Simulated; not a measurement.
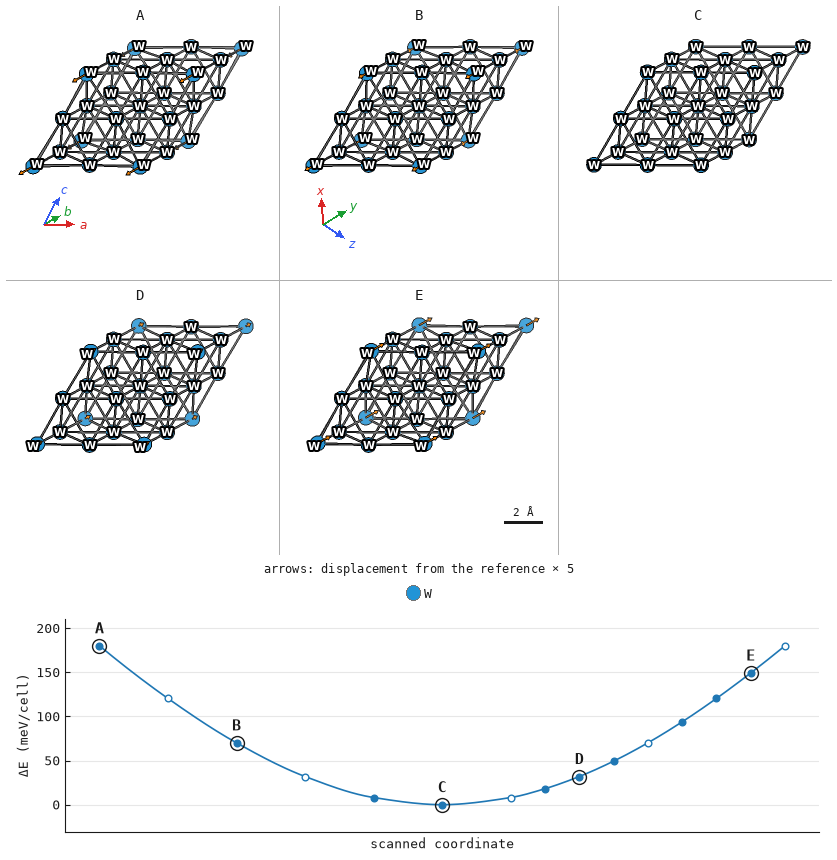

Frames of a one-coordinate scan of a crystal of W (Fm-3m). Hollow markers are points alike by symmetry, not computed again. Style: ball-and-stick. Shown: the cell of the calculation, from a free direction. Orange arrows: displacements from the reference.

Method: DFT r2SCAN, scalar-relativistic, plane waves, PAW. Settings: plane-wave cutoff 500 eV; k-point mesh 10 × 10 × 10; occupations gaussian; smearing width 0.15 eV; no spin polarisation. Energies (free energies at the smearing named) are counted from the cell as listed in its source, which wasn't relaxed.

**Which coordinate changes from frame to frame?**

A W atom (one in each cell of 8 atoms) is moved along Cartesian [1 1 1], all else fixed. In the frames the displacement is −0.20 Å (A), −0.12 Å (B), 0.00 Å (C), 0.08 Å (D), 0.18 Å (E). The lowest computed point lies at the displacement 0.00 Å (0.0 meV/cell). At the ends of the scan the energy is 180.1 meV/cell (−0.20 Å) and 180.1 meV/cell (0.20 Å). A fit over the points gives a curvature at zero of about 10 eV/Å². The well is symmetric. At the highest point the shortest interatomic distance is 2.71 Å, against 2.87 Å in the reference. The distortion takes the space group from Fm-3m to R3m.

Cost: 10 of the runs behind this (r2SCAN single point; inputs of 8 atoms) took 25 to 49 s of wall time each (median 41 s), on 2 threads of Intel Xeon 6975P-C (Granite Rapids) or Intel Xeon Platinum 8259CL (Skylake/Cascade Lake). Launch command: `dft run input.yaml --threads 2 --pin off --max-ram 5120MiB --backend cpu --events-out ev --progress --plain --runs-dir out`. The hosts were shared, and the program was a development build.
